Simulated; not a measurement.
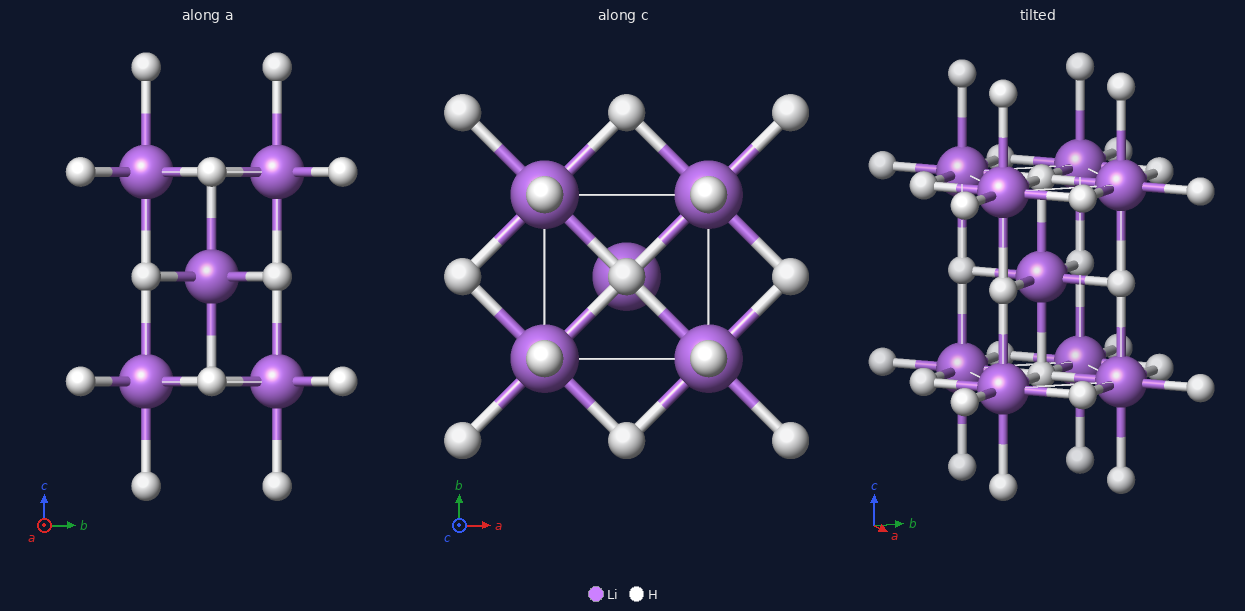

View along the a axis, along the c axis and slightly off an axis, drawn as a ball-and-stick model. Thin lines show the conventional unit cell, with boundary atoms drawn in all their periodic places. Some atoms of the next cells are drawn as well.

Summary of the structure:

- Its composition is LiH.
- The atoms follow space group I4/mmm (No. 139); the Bravais lattice is body-centred tetragonal.
- Content of the cell: 2 Li, 2 H (Z = 2).
- With all contacts inside bonding distance counted, the coordination numbers are Li 6 and H 6.

The model was built from a structure as deposited in the Crystallography Open Database. The cell was then strained or its atoms displaced on purpose. It went into a calculation with the program.

Time and hardware: the LDA single point behind this (2 atoms in its input) took 0.64 s of wall time on one thread (processor not recorded). The program was a development build.
